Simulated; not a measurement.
Input file:

```
crystal:
  lattice:
    - [1.500843248, 0.8665122532, 5.76671378]
    - [-1.500843248, 0.8665122532, 5.76671378]
    - [0.0, -1.7330245065, 5.76671378]
  atoms:
    - { symbol: Al, position: [0.30673961, 0.30673961, 0.30673961] }
    - { symbol: Al, position: [0.80706128, 0.80706128, 0.80706128] }
    - { symbol: O, position: [0.19349481, 0.19349481, 0.19349481] }
    - { symbol: O, position: [0.41787587, 0.41787587, 0.41787587] }
    - { symbol: O, position: [0.97182741, 0.97182741, 0.97182741] }
hamiltonian:
  xc: lda
  pseudopotentials: { kind: paw }
kpoints:
  mp_grid: { grid: [10, 10, 10] }
  band_path:
    path:
      - [[0.0, 0.0, 0.0], [0.5, 0.0, 0.0], [0.5, 0.1817189146, -0.1817189146]]
      - [[0.8182810854, 0.5, 0.1817189146], [0.5, 0.5, 0.5], [0.0, 0.0, 0.0], [0.3408594573, 0.0, -0.3408594573]]
      - [[0.6591405427, 0.3408594573, 0.0], [0.5, 0.5, 0.0], [0.6591405427, 0.6591405427, 0.1817189146], [0.5, 0.5, 0.5]]
      - [[0.5, 0.0, 0.0], [0.8182810854, 0.3408594573, 0.3408594573]]
    npoints: 14
scf:
  occupations: { method: fermi_dirac, width: 0.05 }
  n_extra_bands: 12
output:
  forces: true
  stress: true
  eigenvalues: true
  fatbands: true
  write_density: true
  write_potential: true
  elf: true
  volumetric_format: npy
```

Launched as:

```sh
dft run input.yaml --threads 2 --pin off --max-ram 5632MiB --backend cpu --events-out ev --progress --plain --runs-dir out
```

Below, planes, directions and counts refer to the conventional cell (a = 3.00 Å, b = 3.00 Å, c = 17.30 Å, α = 90.00°, β = 90.00°, γ = 120.00°).

Space group R3m; a structure from a database of computed crystals, not necessarily the ambient phase; computed pressure about −4 GPa in this cell.

All numbers below come from an electronic-structure code, Kohn-Sham DFT of a periodic cell, LDA, built-in PAW.

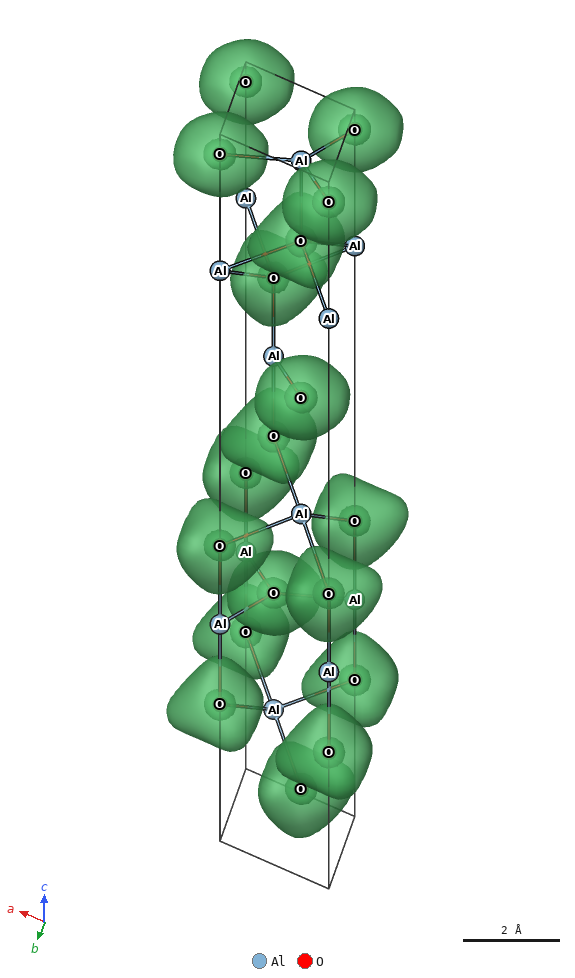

Al2O3. Isosurface of the ELF at 0.65 (green), seen at an oblique angle. Only the valence region is drawn (cores and ρ < 0.01 e/Å³ removed). Sticks mark near contacts.

Identify the bonds, lone pairs and shells in this picture.

At this value the surface marks out nine regions on O in which the atom's valence shell and bonds are merged, counted in one cell of 15 atoms. Regions shared between cells count once. Along the contacts the grid gives the following. Al–O (1.73 Å): the ELF peaks at about 0.85 in the valence shell of O, 0.6 Å from its nucleus, and is about 0.85 at the midpoint. Al–O (1.92 Å): the ELF peaks at about 0.90 in the valence shell of O, 0.7 Å from its nucleus, and is about 0.80 at the midpoint.
